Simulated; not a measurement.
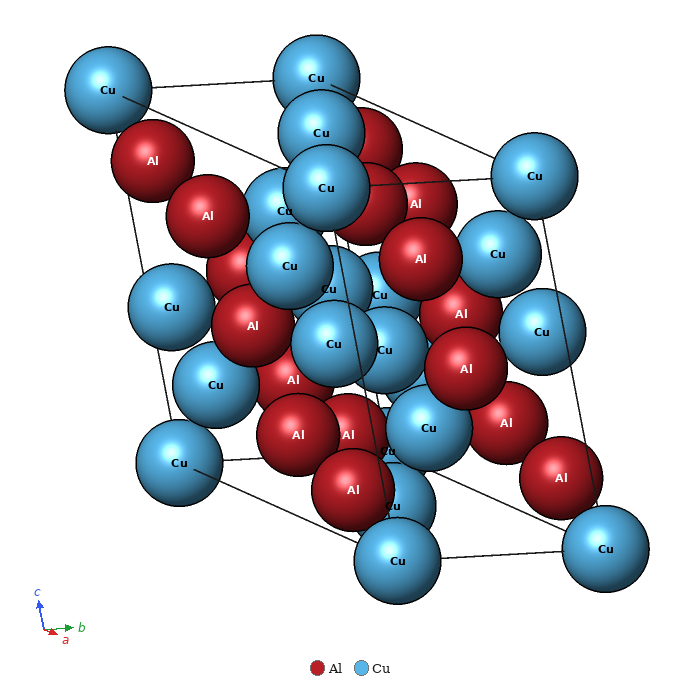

The image is a spheres-only drawing of a crystal, viewed slightly off an axis. The lines enclose the conventional unit cell; boundary atoms appear with their images.

AlCu, space group C2/m (No. 12), a = 10.99 Å, b = 3.73 Å, c = 6.85 Å, α = 90.00°, β = 121.53°, γ = 90.00°.

Level of theory and settings: DFT PBEsol, scalar-relativistic, plane waves, PAW, a plane-wave cutoff of 420 eV, k-points about 0.18 Å⁻¹ apart, Gaussian smearing of 0.15 eV, no spin polarisation.

> What is the band gap, if any?

No gap: in this calculation bands cross the Fermi level.

> State the hydrostatic pressure.

The computed pressure is 23.1 GPa (compressed: it would expand). The stress isn't hydrostatic: its largest component is 32.3 GPa in size.

Its origin is a structure as deposited in the Crystallography Open Database. The cell was then strained or its atoms displaced on purpose. A calculation with the program used it as input.

At this level of theory the run's own cell isn't at rest (compressed, at 23 GPa and forces up to 0.8 eV/Å), so its distances can differ from those at equilibrium, the more so the softer the solid.

The PBEsol single point behind this (10 atoms in its input) needed 32 s on 2 threads of virtual AMD Turin (Zen 5), with a peak memory of 1.4 GiB. The command was `dft run input.yaml --threads 2 --pin off --max-ram 5120MiB --backend cpu --events-out ev --progress --plain --runs-dir out`. The host was shared, and the program was a development build.
